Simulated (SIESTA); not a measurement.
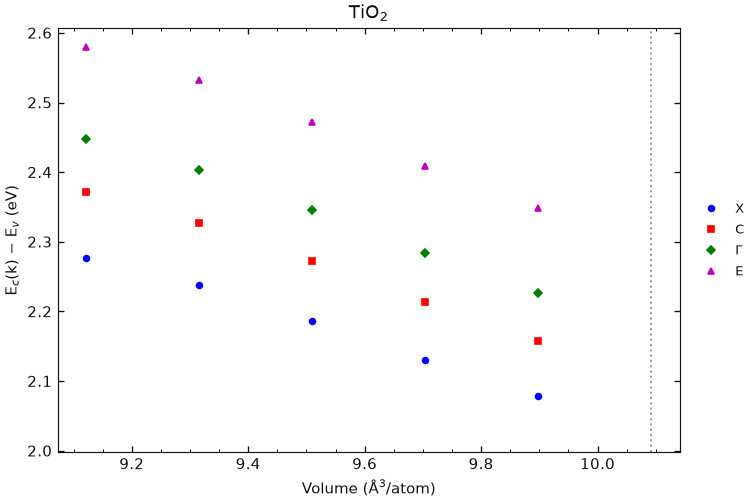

Lowest conduction level at each named k point, counted from the valence-band top at Γ. In reduced coordinates of the cell that was run, X is (−0.5, 0, 0), C is (−0.5, 0, 0.5) and E is (−0.5, 0.5, 0.5). One run is left out (dotted line).

System: TiO₂, space group P2_1/c (No. 14), 12 atoms in the cell. The cell is scaled at fixed shape and fractional positions. At 9.70 Å³/atom, a = 4.81 Å, b = 4.87 Å, c = 5.04 Å, α = 90.00°, β = 99.86°, γ = 90.00°. Level of theory: LDA, PseudoDojo 0.4 standard (LDA files), no spin polarisation, no spin-orbit coupling, 4×4×4 k mesh, Fermi-Dirac smearing of 0.05 eV; code SIESTA.

| volume | X (eV) | C (eV) | Γ (eV) | E (eV) |
| --- | --- | --- | --- | --- |
| 9.12 Å³/atom | 2.28 | 2.37 | 2.45 | 2.58 |
| 9.32 Å³/atom | 2.24 | 2.33 | 2.40 | 2.53 |
| 9.51 Å³/atom | 2.19 | 2.27 | 2.35 | 2.47 |
| 9.70 Å³/atom | 2.13 | 2.21 | 2.28 | 2.41 |
| 9.90 Å³/atom | 2.08 | 2.16 | 2.23 | 2.35 |

Estimate the values at 10.09 Å³/atom.

Fits through the other points against the logarithm of the volume give 2.03 eV at X, 2.11 eV at C, 2.18 eV at Γ and 2.30 eV at E (straight lines). The run itself gives 2.03, 2.10, 2.17 and 2.29 eV, within 0.01 eV of the estimates.

What are the deformation potentials dE/d ln V?

Straight lines against ln V have slopes of −2.5 eV at X, −2.7 eV at C, −2.8 eV at Γ and −2.9 eV at E.

The basis of atomic orbitals isn't converged, which shifts gaps and empty levels. LDA, GGA and most meta-GGA functionals understate gaps. The usual form of TiO2 is rutile or anatase.

Timing: 6 timed runs behind this (LDA single point; inputs of 12 atoms) took 3.5 to 3.8 min of wall time each (median 3.6 min), on one thread of Arm Neoverse V2. Launch command of the longest: `siesta TiO2.fdf > TiO2.out 2>&1`. The hosts were shared, so the times are rough.
